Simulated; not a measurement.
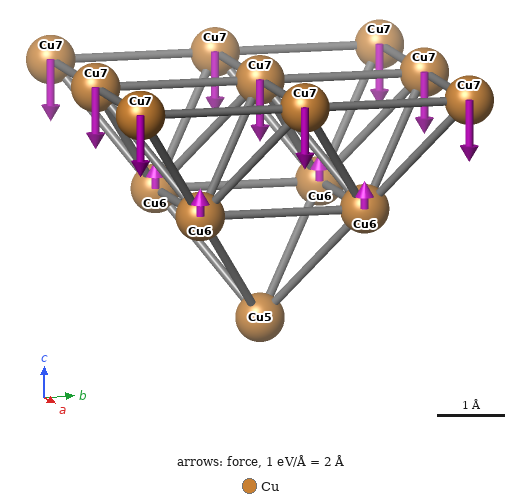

Starting geometry of a slab of composition Cu with the computed forces as purple arrows. A ball-and-stick model of the atoms within 4.2 Å of the atom that moves most (axes of the 3 × 3 repeat of the cell, outlined in the plane, without the vacuum), seen slightly off an axis.

The slab is the (1 0 0) face of Cu. The run lets the atoms move in a fixed cell, from this start: the (1 0 0) slab of Cu, cut from the database cell, not relaxed. 3 atoms are held fixed.

Method: Kohn-Sham DFT of a periodic cell, PBEsol, built-in PAW.

Input
```yaml
crystal:
  lattice:
    - [2.556191014, 0.0, 0.0]
    - [0.0, 2.556191014, 0.0]
    - [0.0, 0.0, 25.845]
  atoms:
    - { symbol: Cu, position: [0.5, 0.5, 0.2901915264] }
    - { symbol: Cu, position: [0.0, 0.0, 0.3601276843] }
    - { symbol: Cu, position: [0.5, 0.5, 0.4300638421] }
    - { symbol: Cu, position: [0.0, 0.0, 0.5] }
    - { symbol: Cu, position: [0.5, 0.5, 0.5699361579] }
    - { symbol: Cu, position: [0.0, 0.0, 0.6398723157] }
    - { symbol: Cu, position: [0.5, 0.5, 0.7098084736] }
hamiltonian:
  xc: pbesol
  pseudopotentials: { kind: paw }
kpoints:
  mp_grid: { grid: [10, 10, 1] }
scf:
  occupations: { method: fermi_dirac, width: 0.05 }
output:
  forces: true
  eigenvalues: true
  write_density: true
  write_potential: true
  elf: true
  volumetric_format: npy
relax:
  f_tol: 0.02
  max_steps: 40
  constraints: [{ sites: [0, 1, 2] }]
efield:
  axis: 3
  dipole_correction: true
  ramp_width: 0.04
```

Launched with:
```bash
dft run input.yaml --threads 4 --pin off --max-ram 11264MiB --backend cpu --events-out ev --progress --plain --runs-dir out
```

What follows when this structure is relaxed?

It isn't relaxed: the largest force vector, on Cu7, is 0.47 eV/Å. The final displacements follow the starting forces only in part (cosine between the two patterns 0.53). After 3 geometry steps the energy has fallen by 54.8 meV per cell of the calculation. Largest force component left free by the constraints: 0.47 eV/Å at the start, 0.00065 eV/Å at the end. The atom that moves furthest is Cu7 (0.30 Å along the normal (−c)). The cell doesn't change. Among the contacts that change: Cu6–Cu7 2.556 → 2.473 Å, Cu5–Cu6 2.556 → 2.516 Å. The run took 53 s on 4 threads of Arm Neoverse V2, on a shared host, peak memory 0.68 GiB.
